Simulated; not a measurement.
Al

```
Al
1.0
     1.38747   -2.40316    0.00000
     1.38747    2.40316    0.00000
     0.00000    0.00000   54.63947
Al
24
Direct
  0.33333 0.66667 0.68750
  0.66667 0.33333 0.35417
  0.00000 0.00000 0.02083
  0.33333 0.66667 0.85417
  0.66667 0.33333 0.52083
  0.00000 0.00000 0.18750
  0.33333 0.66667 0.56250
  0.00000 0.00000 0.89583
  0.66667 0.33333 0.22917
  0.33333 0.66667 0.39583
  0.00000 0.00000 0.72917
  0.66667 0.33333 0.06250
  0.33333 0.66667 0.93750
  0.66667 0.33333 0.60417
  0.00000 0.00000 0.27083
  0.33333 0.66667 0.77083
  0.66667 0.33333 0.43750
  0.00000 0.00000 0.10417
  0.66667 0.33333 0.97917
  0.33333 0.66667 0.31250
  0.00000 0.00000 0.64583
  0.66667 0.33333 0.81250
  0.33333 0.66667 0.14583
  0.00000 0.00000 0.47917
```

Space group R3m; a point of a scan over the structure, not its minimum; a cell that goes back to a database of computed crystals (as listed there, or changed since), not necessarily the ambient phase; PAW files of the earlier set (soft_1).

All numbers below come from DFT LDA+D3(BJ), scalar-relativistic, plane waves, PAW.

In a PAW calculation such maps are meaningful between the atoms, not at the nuclei.

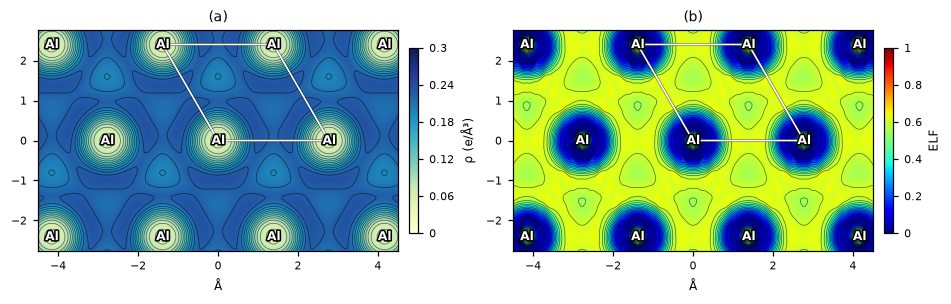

Figure 1. (a) valence charge density (pseudo); (b) ELF on the (001) plane of the conventional cell.

Question: What does the map show?

Answer: Atoms in the plane: Al. Al–Al (2.77 Å): ρ is about 0.22 e/Å³ halfway; the ELF peaks at about 0.65 between the atoms. Between the atoms the lowest density in this plane is 0.19 e/Å³.

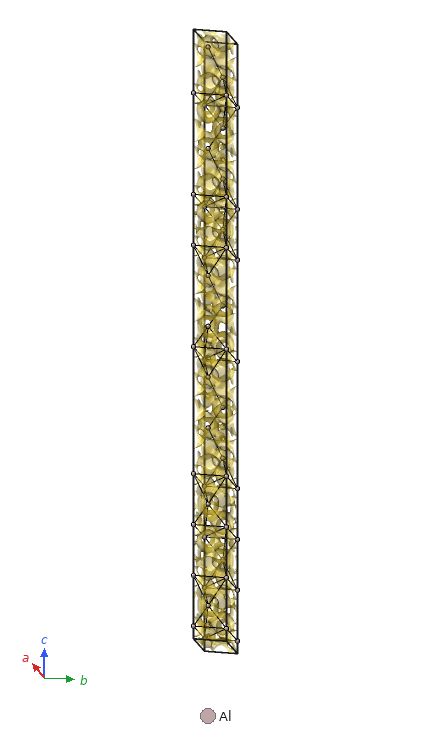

Figure 2. Isosurface of the electron localisation function at 0.55 (yellow), seen at an oblique angle. Core shells and regions of very low density are left out. Sticks mark near contacts.

Question: Identify the bonds, lone pairs and shells in this picture.

Answer: The surface consists of one network that runs through the whole crystal, counted in one cell of 24 atoms. Any copies at cell faces, edges or corners count once. There are no localised bonds or lone pairs at this value.

Question: Does the calculation give a band gap?

Answer: It is gapless in this calculation (a metal or semimetal).

The LDA+D3(BJ) single point behind this (8 atoms in its input) took 50 s of wall time on 2 threads of Arm Neoverse N1, with a peak memory of 0.64 GiB. Command: `dft run input.yaml --threads 2 --pin off --max-ram 4096MiB --backend cpu --events-out ev --progress --plain --runs-dir out`. The host was shared, and the program was a development build.
